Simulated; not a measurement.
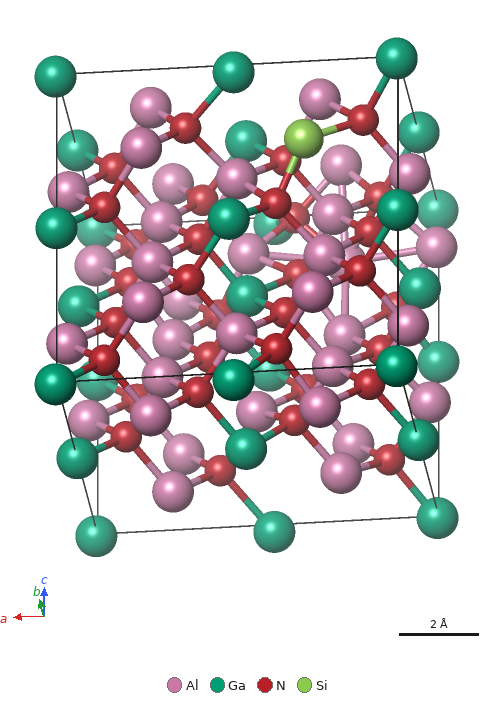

Fig. 1: The structure (ball-and-stick view of the cell of the calculation, seen at an oblique angle). An atom can appear more than once, as a periodic image.

# Single-point calculation, with input and output: Al24Ga8SiN32 (part 1 of 2)

System: Al24Ga8SiN32 (defect cell, 65 atoms in the cell).
Method: DFT PBE, scalar-relativistic, plane waves, PAW, spin-polarised.

The structure derives from a Materials Project entry.

**Output**
```
Warning: checkpoint.read: spin seed differs: saved 88aaeac9f5d5…, current c398c5e45ed8…; the loaded state replaces the seed-built initial guess (but the starting_ns of a DFT+U solve that opens without the state's occupation matrices), so the run may converge into the producing seed's basin, or, where the symmetry group that follows from this deck's starting moments and starting_ns does not hold the saved magnetisation, lose that magnetisation at its first build. Where atoms have moved since the state was saved, this difference can also decide whether moments are moved with them. A self-consistent run of this deck without the state starts from its starting moments and, under a DFT+U term, its starting_ns
scf.n_extra_bands = 23 over 170 filled bands (N_el = 340.0): the run solves 193 bands
Engine: dft, aarch64-unknown-linux-gnu
Pseudopotentials: kind: paw
Pseudopotential: Al, paw, valence charge 3, recommended cutoff 420 eV (normal), Al.paw
Pseudopotential: Ga, paw, valence charge 13, recommended cutoff 420 eV (normal), Ga.paw
Pseudopotential: N, paw, valence charge 5, recommended cutoff 420 eV (normal), N.paw
Pseudopotential: Si, paw, valence charge 4, recommended cutoff 420 eV (normal), Si.paw
Functional definition: PBE
  parameter kappa = 0.804
  parameter beta = 0.06672455060314922
  exchange = pbe_x(kappa = kappa, mu = beta*pi^2/3)
  correlation = pbe_c(beta = beta)
Crystal: 65 atoms, lattice volume = 682.141 Å³
Basis set: ecut = 420 eV, 13301 PW (Γ), exchange–correlation on 120×120×120 points (8 copies of the dense FFT grid, shifted against one another)
Bands: 193, of which v1, the nominal top of the filled ones, is band 170 counted from 1 (169 counted from 0)
Symmetry: 1 space group operations
Space group: P1 (ITA 1), of the structure as read, at distance tolerance 8.8e-5 Å
k-points: 8
Non-local potential: Al, projectors of the file, l = 0: 2, l = 1: 2, l = 2: 1
Non-local potential: Ga, projectors of the file, l = 0: 2, l = 1: 2, l = 2: 3, l = 3: 1
Non-local potential: N, projectors of the file, l = 0: 2, l = 1: 2, l = 2: 1
Non-local potential: Si, projectors of the file, l = 0: 2, l = 1: 2, l = 2: 2
PAW form: soft (Blöchl's): semilocal exchange-correlation on the pseudo side does not see the compensation charge
PAW one-centre angular grid: Al, 110 points (default); XC on 64 Gauss nodes
PAW one-centre angular grid: Ga, 590 points (default); XC on 64 Gauss nodes
PAW one-centre angular grid: N, 110 points (default); XC on 64 Gauss nodes
PAW one-centre angular grid: Si, 110 points (default); XC on 64 Gauss nodes
Initial density: read from a saved state, or passed on in memory by an earlier SCF of this step, an earlier step, the calling program or the single point that the run made first
Stability of the state it starts from, as read at its close in the collinear treatment: not read negative (Ritz values of 1 − χ₀K, real part plus size of imaginary part, from 0.80 to 0.81, by its mixing steps under no symmetry); its run was given moments
Initial wavefunctions: pseudopotential atomic-orbital guess
Functional: x = pbe(κ = 0.804, μ = 0.2195149727645171), c = pbe(β = 0.06672455060314922)
iter 1 solved again at ethr=1.14e-7 eV; its pass at ethr=3.10e-3 eV (dr2=3.86e-4 eV) is discarded
SCF iter   1: F=—  HF=-56151.109455 eV  |F-HF|=—  |Δ(HF+E_count)|=         —  Δρ=4.50e-7 (↑4.39e-7 ↓4.50e-7)  dr2=4.87e-9  dr2_m=6.86e-11  M=0.000 μB ∫|m|=0.000 μB  β_m=0.30  ethr=1.14e-7  ⟨swp⟩=3.4  Hψ=22122  notcnv=0
eigensolver tolerance schedule: the retry pair's looser diagonalisation over-reported the residual by 79295.22 of it (diagonalisation noise at an unbounded share of the residual, at the tolerance the schedule requests for it); recorded, not acted on — ethr = c·dr2/N_el stays at c = 1.0e-1
preconditioner: auto → Resta (q_TF=auto, 2.429 Å⁻¹)  ε∞=5.3  [insulator: Δε(μ)=0.585 eV  Ē_g=12.599 eV  σ=0.050 eV  W_gap=1.00  n_scr=170 (ndim 8)  ℏωp=26.2 eV  f_vac=0.000  D(μ)=0.00/eV (n_scr^D=0)  ε∞_Penn≈5.3]
spin=Collinear: Resta preconditioning applied to the charge; magnetization (m = ρ↑ − ρ↓) channel mixes plain (no charge-response kernel on spin).
SCF iter   2: F=—  HF=-56151.109180 eV  |F-HF|=—  |Δ(HF+E_count)|=   2.75e-4  Δρ=2.00e-7 (↑1.92e-7 ↓2.00e-7)  dr2=8.42e-10  dr2_m=4.26e-11  M=0.000 μB ∫|m|=0.000 μB  β_m=0.37  ethr=1.43e-12  ⟨swp⟩=7.9  Hψ=13316  notcnv=0
SCF iter   3: F=-56151.109180 eV  HF=-56151.109180 eV  |F-HF|=8.00e-11  |Δ(HF+E_count)|=  1.09e-10  Δρ=8.25e-8 (↑8.25e-8 ↓8.04e-8)  dr2=9.93e-11  dr2_m=1.97e-11  M=0.000 μB ∫|m|=0.000 μB  ethr=1.00e-12  ⟨swp⟩=1.0  Hψ=8819  notcnv=0
SCF 1 converged in 3 iterations: F = -56151.109180 eV  dr2 = 9.93e-11
  greatest PAW one-centre occupation: 0.997 electrons in one spin orbital (limit 2), on the Ga atom at site 28 (counted from 0), in its partial waves of l = 2
SCF converged after 3 iterations
Magnetization: 0.0000 μB (170.0000 up, 170.0000 down)
Absolute magnetization: 0.0000 μB (∫|ρ↑−ρ↓|, with the PAW one-centre terms)
Spin contamination: 0.0000 ħ² per cell (⟨S²⟩ above its minimum at these occupations)
Per-site moments (μB) at R_I (Å): [(1.3437654705510588e-8, 0.749639735395828), (5.197538449881313e-9, 0.756131155551497), (-7.056569768037997e-8, 0.7781285871770535), (2.1379731123539005e-8, 0.7566146175265225), (-2.839103535236958e-9, 0.772668348265659), (-1.680464243386629e-9, 0.7712300989663279), (8.005224567631344e-9, 0.7646403331417195), (8.347035838305288e-9, 0.772217168172593), (1.0870355023272336e-8, 0.7625960409385031), (-1.1792845406851851e-7, 0.7627546266267392), (7.3418569051710406e-9, 0.7563116743226469), (3.170691840298668e-8, 0.7650505042144929), (-3.7328056432548344e-10, 0.7705279256800035), (1.0956539804368929e-8, 0.7626379513952107), (-7.874511805184751e-10, 0.7752780220649368), (7.481491453676219e-9, 0.7562132163391239), (-1.8021728927851875e-9, 0.7712743257689547), (5.710071708965656e-9, 0.7561206162855594), (8.28208813886328e-9, 0.7723502798042284), (2.141622962574314e-8, 0.7562517679731119), (-2.9120936559538078e-9, 0.7726538646870716), (1.2921068264142633e-8, 0.74953587626424), (7.940287855480413e-9, 0.7645552743892915), (-7.071604350720089e-8, 0.7781222157650457), (1.7234394207243922e-8, 0.8054047887017841), (4.30161446532441e-9, 0.7973784847283892), (9.63397847175908e-9, 0.7955614702798497), (-3.0554392608298933e-9, 0.7992273601252253), (-3.0397414706233e-8, 0.8258112211178075), (1.694911189237621e-8, 0.805388306212065), (2.0719326285878963e-8, 0.7992695154478873), (9.738202863381236e-9, 0.7955184238474279), (1.4741211696397965e-8, 0.7562735749529151), (3.688805159300043e-8, 0.7961343964496974), (-9.010807743443091e-8, 0.7625960409385031), (5.164966159645973e-8, 0.7437897058254189), (2.5300720579540643e-8, 0.7712743257689547), (2.4692767480089278e-8, 0.7561206162855594), (2.945731101215692e-8, 0.7723502798042284), (2.2193276771741592e-8, 0.7747114574363972), (4.10349860853028e-8, 0.7664522586223398), (-6.402939209420925e-7, 0.74953587626424), (2.5510947035847677e-8, 0.7645315604040831), (-6.83816793359756e-8, 0.7650505042144929), (1.727891901719224e-8, 0.7738048770929661), (4.178199999590181e-8, 0.7664990870761614), (1.3041863978745895e-8, 0.777981575789122), (2.494231665132173e-8, 0.7645841609801406), (2.333042503040144e-8, 0.756131155551497), (3.774560302695828e-8, 0.7962431806981531), (2.145177087174257e-8, 0.7748292102680576), (1.975457983148257e-8, 0.7435914018761697), (2.607899372991605e-8, 0.7712300989663279), (1.2451809835366387e-8, 0.7562132163391239), (2.9246503533610727e-8, 0.772217168172593), (-8.956130556104502e-8, 0.7626379513952107), (1.9984441613941276e-9, 0.7736377342328056), (-1.610108066889985e-8, 0.7627546266267392), (3.408462335936946e-8, 0.7668485215273411), (5.864307513522377e-8, 0.7748907238976729), (1.2121256890135053e-7, 0.7705279256800035), (2.341906989534135e-9, 0.7736030291375006), (4.144563896583582e-9, 0.7752780220649368), (3.5035310968520284e-8, 0.7667925257823859), (1.9151283469188445e-8, 0.7435914018761697)]
Free energy (F): -56151.109180 eV
Harris-Foulkes:  -56151.109180 eV  (|F-HF|=8.00e-11)
Internal energy: -56151.109180 eV  (E = F + TS)
E sigma→0 (E₀):  -56151.109180 eV
Fermi energy:    10.769163 eV
--- Per-component energies (eV) ---
  E_band       = 311.003658
  E_kinetic    = 5880.984609
  E_local      = -24277.479625  (includes V_loc(G=0)·N_el)
  E_nonlocal   = 5163.051034
  E_hartree    = 10668.509065
  E_xc         = -3539.808408
  E_vxc        = -3724.296913  (∫ρ·V_xc dr)
  E_paw        = -31766.371361  (= ΣΔE_a)
  E_vpaw       = -4068.276356  (= ΣTr[D̂ρ^β])
  E_aug_tail   = 0.002558  (compensation charges beyond the density's cutoff)
  E_ewald      = -18279.997052
  E_smearing   = -0.000000  (= −TS)
  E_closure    = -0.000000  (closes the sum)
  Σ components = -56151.109180   (vs F -56151.109180, Δ=0.00e0)
--- Forces (eV/Å), atoms counted from 1 ---
  atom   1  Al    -0.00412966     0.00370428     0.00262650
  atom   2  Al    -0.00884930    -0.00195915    -0.00118147
  atom   3  Al     0.00300953    -0.00431056    -0.01697154
  atom   4  Al     0.00268241     0.00677151    -0.00077489
  atom   5  Al     0.00226255     0.00232589     0.00212444
  atom   6  Al     0.00291499     0.00163826    -0.00093928
  atom   7  Al     0.00538780    -0.00389062    -0.00032837
  atom   8  Al     0.00532398    -0.00278778    -0.00181758
  atom   9  Al    -0.00321247     0.00051515    -0.00071962
  atom  10  Al     0.00127999    -0.01230147     0.00683744
  atom  11  Al    -0.00445798    -0.00100565    -0.00264802
  atom  12  Al    -0.00159087     0.00403972     0.00587182
  atom  13  Al     0.00298487     0.00223793     0.00021834
  atom  14  Al     0.00074625     0.00046369    -0.00168512
  atom  15  Al     0.00117628    -0.00077618    -0.00152511
  atom  16  Al     0.00573508    -0.00024841     0.00102993
  atom  17  Al    -0.00116036     0.00060016     0.00005136
  atom  18  Al     0.00170489     0.00072358    -0.00080198
  atom  19  Al    -0.00036284     0.00001068     0.00013413
  atom  20  Al    -0.00521536    -0.00397308     0.00297032
  atom  21  Al     0.00011413     0.00095938    -0.00232810
  atom  22  Al     0.00467386     0.00584040     0.00085178
  atom  23  Al     0.00147668    -0.00476878     0.00287871
  atom  24  Al    -0.01381173    -0.00088109     0.00698117
  atom  25  Ga    -0.00500410    -0.00221819     0.00020311
  atom  26  Ga    -0.00037451    -0.00100968    -0.00054124
  atom  27  Ga     0.00016573     0.00084676     0.00291500
  atom  28  Ga    -0.00134092    -0.00107678    -0.00055725
  atom  29  Ga     0.00449308     0.01186426     0.00809911
  atom  30  Ga    -0.00399895    -0.00693643    -0.00030802
  atom  31  Ga    -0.00355801     0.00310035    -0.00672156
  atom  32  Ga     0.00552996     0.00196771    -0.00091974
  atom  33  N     -0.00345439    -0.00331992     0.00220017
  atom  34  N      0.00345306    -0.00476091     0.00323817
  atom  35  N      0.00257191     0.00222869    -0.00757751
  atom  36  N     -0.00499561    -0.00136065     0.00692453
  atom  37  N     -0.00152703    -0.00070366    -0.00213106
  atom  38  N      0.00070147     0.00113371     0.00097853
  atom  39  N     -0.00169678    -0.00106595     0.00023946
  atom  40  N     -0.00191613     0.00090813     0.00017189
  atom  41  N      0.00128713    -0.00155169     0.00190169
  atom  42  N      0.00374705     0.00745679     0.00089288
  atom  43  N     -0.00000379     0.00484458     0.00015944
  atom  44  N      0.00784874    -0.02539609     0.00520689
  atom  45  N     -0.00283178    -0.00069039    -0.00059758
  atom  46  N     -0.00492275    -0.00021168    -0.00195707
  atom  47  N     -0.00133218    -0.00198750     0.00074523
  atom  48  N     -0.00333642     0.00251852    -0.00050368
  atom  49  N      0.00240072     0.00176560     0.00026963
  atom  50  N      0.00514298    -0.00530671    -0.00182967
  atom  51  N      0.00128431    -0.00184678    -0.00085216
  atom  52  N      0.01635112     0.00974368    -0.00053545
  atom  53  N     -0.00363809     0.00030069     0.00051309
  atom  54  N     -0.00075839    -0.00490577    -0.00238486
  atom  55  N     -0.00225074     0.00128688    -0.00365482
  atom  56  N     -0.00603842     0.00423995     0.00379353
  atom  57  N      0.00308285    -0.00286726    -0.00061524
  atom  58  N     -0.00379800     0.00725440    -0.00324720
  atom  59  N     -0.00070379     0.00305030     0.00277607
  atom  60  N      0.00383171     0.00112175    -0.00177170
  atom  61  N     -0.00053400    -0.00165034    -0.00044053
  atom  62  N      0.00006965    -0.00168272     0.00480713
  atom  63  N     -0.00023317     0.00489709     0.00173685
  atom  64  N      0.00065386     0.00213504    -0.00458749
  atom  65  Si    -0.00304880     0.00496064    -0.00689205
  max |Σ_I F_I| component: 4.29e-6 eV/Å
--- Band table (eV; the first three rows and the last of 16) ---
  k-point 0 ↑: bands = ["-7.4953", "-6.7693", "-6.6263", "-6.5459", "-6.3987", "-6.2943", "-6.2613", "-6.2094", "-6.1666", "-6.1537", "-6.1088", "-6.0875", "-6.0477", "-5.9982", "-5.9734", "-5.9319", "-5.9276", "-5.8891", "-5.8272", "-5.7360", "-5.7034", "-5.6862", "-5.6800", "-5.6678", "-5.6135", "-5.5553", "-5.5494", "-5.4862", "-5.3765", "-5.3278", "-5.3142", "-5.0782", "-5.0666", "-5.0610", "-5.0566", "-5.0372", "-4.9160", "-4.9008", "-4.8983", "-4.8967",
      "-4.8475", "-4.8416", "-4.7692", "-4.7608", "-4.7400", "-4.7286", "-4.7188", "-4.7049", "-4.6987", "-4.5908", "-4.4872", "-4.4809", "-4.4150", "-4.3737", "-4.3428", "-4.3044", "-4.2810", "-4.2524", "-4.2514", "-4.1912", "-4.1735", "-4.1328", "-4.0777", "-4.0469", "-3.9266", "-3.9009", "-3.8799", "-3.8285", "-3.7712", "-3.6848", "-3.6841", "-3.6200", "0.9943", "1.3977", "1.8376", "1.8496", "1.9327", "2.4673", "2.5010", "2.6612",
      "2.7936", "2.8037", "3.0186", "3.0950", "3.1538", "3.1562", "3.2262", "3.2756", "3.3690", "3.4105", "3.4366", "3.4379", "3.5267", "3.5879", "3.6578", "3.7234", "3.7339", "4.0051", "4.1029", "4.1337", "4.4044", "4.4501", "4.5469", "4.5623", "4.5742", "4.6425", "4.6850", "4.7013", "4.7404", "4.7762", "4.8014", "4.9505", "4.9851", "4.9997", "5.0346", "5.0695", "5.0916", "5.1277", "5.1651", "5.1774",
      "5.1852", "5.2490", "5.2625", "5.3255", "5.3666", "5.4317", "5.5770", "5.7708", "5.8437", "5.8538", "5.8797", "5.9466", "6.0666", "6.4986", "6.5524", "6.5978", "6.6502", "6.6665", "6.7069", "6.7403", "6.7481", "6.8397", "6.8403", "6.9039", "6.9713", "6.9729", "7.0237", "7.0527", "7.0900", "7.1261", "7.1604", "7.1901", "7.2233", "7.2320", "7.2580", "7.2930", "7.3010", "7.3337", "7.3477", "7.4050",
      "7.4104", "7.4610", "7.4889", "7.6385", "7.6611", "7.8123", "7.8705", "8.0563", "9.6222", "10.2303", "11.0615", "11.2985", "11.5189", "12.3399", "12.8496", "12.8849", "13.2852", "13.3433", "13.5140", "13.5658", "13.6393", "13.7382", "13.8991", "13.9553", "14.0356", "14.1895", "14.3615", "14.4176", "14.6241", "14.7964", "14.8373", "14.9571", "15.0748"]
```

The run behind this (65 atoms in its input, 3 SCF iterations) needed 58 s of wall time on 8 threads of Arm Neoverse N1, with a peak memory of 5.8 GiB. Launch command: `dft run input.yaml --threads 8 --pin off --max-ram 16384MiB --backend cpu --events-out ev --progress --plain --runs-dir out`. The host was shared, so the time is rough. The program was a development build.
